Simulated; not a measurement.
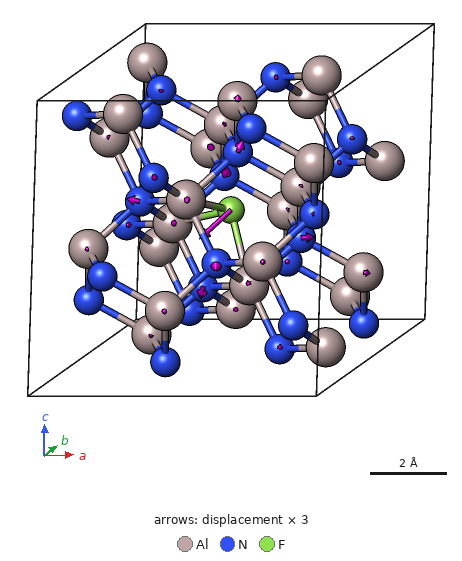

This is a relaxation of a defect cell of composition Al24N24F. The starting structure is drawn; purple arrows show the displacements, 3 times their true length.

Style: ball-and-stick. Shown: the cell of the calculation (origin shifted), slightly off an axis.

Case: F interstitial, charge +0, atoms relaxed at the host's cell.

Method: DFT PBE, scalar-relativistic, plane waves, PAW. Settings: plane-wave cutoff 420 eV; k-point mesh 2 × 2 × 2; occupations gaussian; smearing width 0.01 eV; collinear spin; atoms relaxed in a fixed cell; force threshold 0.025 eV/Å; at most 45 steps.

> Atoms of which element are displaced furthest, and by how much?

Fluorine: up to 0.40 Å, against 0.13 Å for nitrogen.

> Describe the change and its energy.

The F atom moves most: 0.40 Å along [−1 −1 −1]. By element the largest moves are F 0.40 Å, N 0.13 Å, Al 0.07 Å. The lattice vectors keep their values. Near-neighbour distances that change, for instance: Al–F 2.090 → 1.872 Å, Al–N 1.915 → 1.996 Å, Al–N 1.902 → 1.967 Å, Al–N 1.902 → 1.854 Å. Among the angles between lasting bonds that change: N–Al–F 59.9° → 73.8°, Al–F–Al 97.0° → 109.1°, N–Al–F 168.1° → 177.8°. After 5 geometry steps the energy has fallen by 1.863 eV per cell of the calculation. Largest force component: 3.5 eV/Å at the start, 0.0029 eV/Å at the end.

Limits of the set-up: the k-point mesh may be coarse for a cell with partly filled bands; the periodic images lie only 8.0 Å apart, so the values are limited by the cell's size.

Run time: the PBE relaxation behind this (49 atoms in its input) took 1.9 min (wall time) on 4 threads of Arm Neoverse V2, with a peak memory of 1.9 GiB. Command: `dft run input.yaml --threads 4 --pin off --max-ram 8192MiB --backend cpu --events-out ev --progress --plain --runs-dir out`. The machine was shared with other jobs. The program was a development build.
